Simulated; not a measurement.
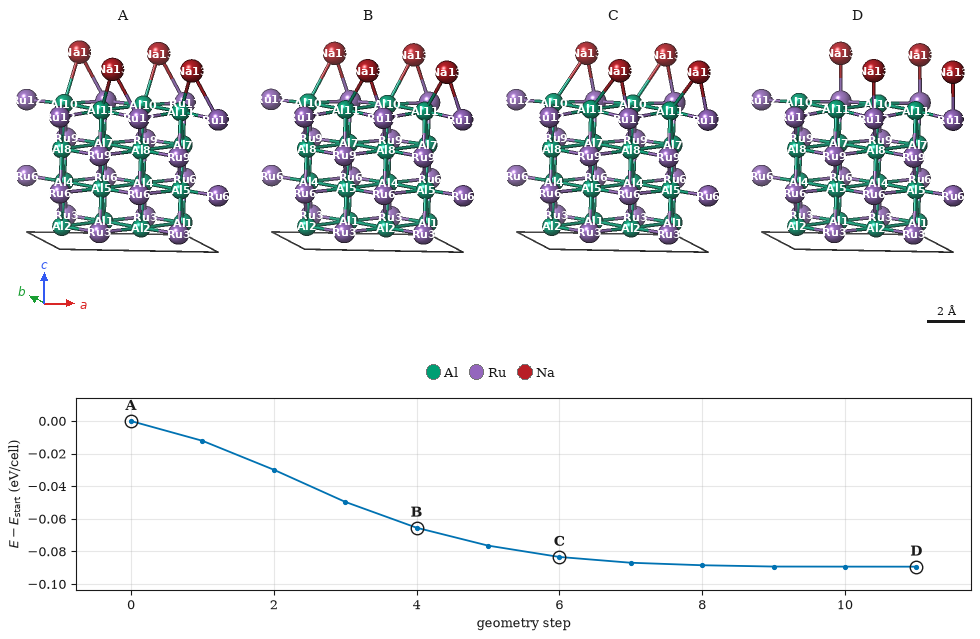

Frames of a constrained relaxation of a slab of composition NaAl8Ru4 (cut from the I4/mmm phase), marked on the history of the run. The picture is a ball-and-stick view of the 2 × 1 repeat of the cell, outlined in the plane, without the vacuum, seen slightly off an axis.

Case: Na put at a hollow Al-Al-Ru site. The slab is the (1 1 0) face of Al2Ru with Na on it. 6 atoms are held fixed.

Method: DFT r2SCAN, scalar-relativistic, plane waves, PAW.

The input:
```yaml
crystal:
  lattice:
    - [4.4149209019, 0.0, 0.0]
    - [-2.2074604509, 4.2224917083, 0.0]
    - [0.0, 0.0, 25.6223813528]
  atoms:
    - { symbol: Al, position: [0.8409059645, 0.6818119291, 0.331741218] }
    - { symbol: Al, position: [0.1590940354, 0.3181880709, 0.331741218] }
    - { symbol: Ru, position: [0.5, 0.0, 0.331741218] }
    - { symbol: Al, position: [0.3409059646, 0.6818119291, 0.4178948203] }
    - { symbol: Al, position: [0.6590940354, 0.3181880709, 0.4178948203] }
    - { symbol: Ru, position: [0.0, 0.0, 0.4178948203] }
    - { symbol: Al, position: [0.8420205356, 0.6840410711, 0.5042014579] }
    - { symbol: Al, position: [0.1579794644, 0.3159589289, 0.5042014579] }
    - { symbol: Ru, position: [0.5, 0.0, 0.502691517] }
    - { symbol: Al, position: [0.3392542742, 0.6785085483, 0.5913480032] }
    - { symbol: Al, position: [0.6607457258, 0.3214914517, 0.5913480032] }
    - { symbol: Ru, position: [0.0, 0.0, 0.5866865529] }
    - { symbol: Na, position: [0.6666666667, 0.0, 0.6943829227] }
basis:
  ecutwfc: 500
kpoints:
  mp_grid: { grid: [7, 7, 1] }
hamiltonian:
  xc: r2scan
scf:
  occupations: { method: gaussian, width: 0.1 }
output:
  forces: true
  eigenvalues: true
relax:
  adjacent_minimum: "off"
  f_tol: 0.03
  max_steps: 70
  constraints: [{ sites: [0, 1, 2, 3, 4, 5] }]
efield:
  axis: 3
  dipole_correction: true
  ramp_width: 0.04
```

Run as
```bash
dft run input.yaml --threads 2 --pin off --max-ram 5120MiB --backend cpu --events-out ev --progress --plain --runs-dir out
```

Describe the path.

Answer. The atom that moves furthest is Na13 (1.46 Å within the plane). Largest moves by element: Na 1.46 Å, Al 0.06 Å, Ru 0.01 Å. The lattice vectors keep their values. Some distances before and after: Al10–Na13 3.058 → 3.610 Å, Ru12–Na13 3.127 → 2.723 Å, Ru9–Al10 2.646 → 2.693 Å, Al7–Al11 2.707 → 2.754 Å. The energy falls by 89.3 meV per cell of the calculation in 11 geometry steps. Largest force component left free by the constraints: 0.39 eV/Å at the start, 0.011 eV/Å at the end. The run took 5.6 min on 2 threads of Intel(R) Xeon(R) 6975P-C (Granite Rapids), on a shared host, peak memory 1.9 GiB. From step 0 to 4: Na13 moves most (0.57 Å), energy −65.4 meV per cell of the calculation. From step 4 to 6: Na13 moves most (0.39 Å), energy −17.9 meV per cell of the calculation. From step 6 to 11: Na13 moves most (0.50 Å), energy −6.0 meV per cell of the calculation.

Limits of the set-up: the periodic images lie only 4.4 Å apart, so the values are limited by the cell's size.
